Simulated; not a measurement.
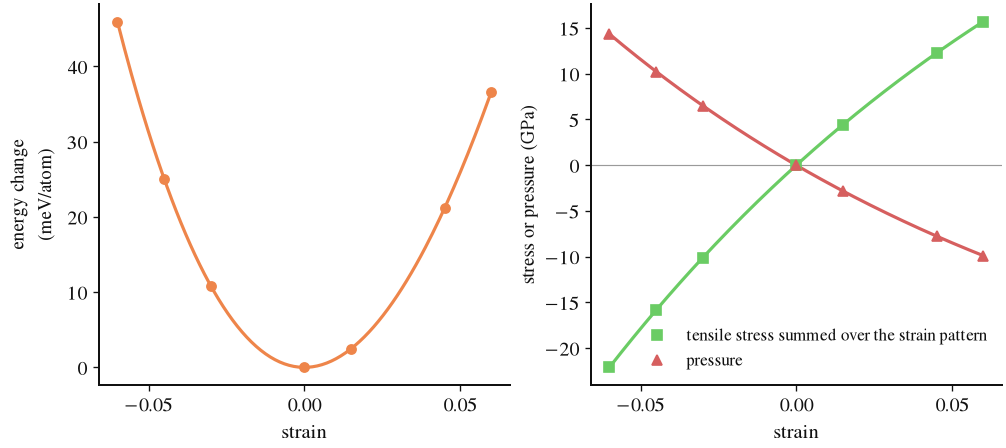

Caption: Energy change, tensile stress summed over the strain pattern and pressure against strain for Hf₃N₄, space group R-3m (No. 166).

The energy rises on both sides of the starting structure, which is therefore the lowest of these points. The energy change is 45.97 meV/atom at strain −0.060 and 36.62 meV/atom at 0.060; the lowest computed point is at strain 0.000 (0.00 meV/atom), and no other minimum shows. The tensile stress summed over the strain pattern rises from −22.1 GPa at strain −0.060 to 15.7 GPa at 0.060, and changes sign near 0.000. The pressure falls from 14.3 GPa at strain −0.060 to −9.9 GPa at 0.060, and changes sign near 0.000. The slope of stress against strain at the start, which at zero pressure is the clamped-ion constant C33, is 309 GPa.

Computed with an electronic-structure code: homogeneous strain of a crystal along one Voigt pattern with engineering shear, fractional coordinates fixed, by plane-wave density functional theory with PAW datasets, free energies less that of the undisturbed cell, pressure positive in compression; scalar-relativistic. Level: PBEsol, no spin polarisation.

```tsv
setting	value
wave cutoff	420 eV
k mesh	12×12×12
occupations	Gaussian
smearing width	0.05 eV
k shift	(0, 0, 0) (mesh steps)
start	relaxed
strain pattern	(0, 0, 1, 0, 0, 0) (xx yy zz yz xz xy with engineering shear)
```

Structure:
```
CELL_PARAMETERS angstrom
1.69227 0.97703 8.31552
-1.69227 0.97703 8.31552
0.00000 -1.95407 8.31552
ATOMIC_POSITIONS crystal
Hf 0.22228 0.22228 0.22228
Hf 0.77772 0.77772 0.77772
Hf 0.00000 0.00000 0.00000
N 0.62167 0.62167 0.62167
N 0.86762 0.86762 0.86762
N 0.13238 0.13238 0.13238
N 0.37833 0.37833 0.37833
```

Run times: 7 of the runs behind this (PBEsol single point; inputs of 7 atoms) took 36 to 70 s of wall time each (median 52 s), on 2 threads of Arm Neoverse V2 or Intel Xeon at 2.5 GHz (Skylake/Cascade Lake). Launch command: `dft run input.yaml --threads 2 --pin off --max-ram 5120MiB --backend cpu --events-out ev --progress --plain --runs-dir out`. The hosts were shared with other jobs. The program was a development build.
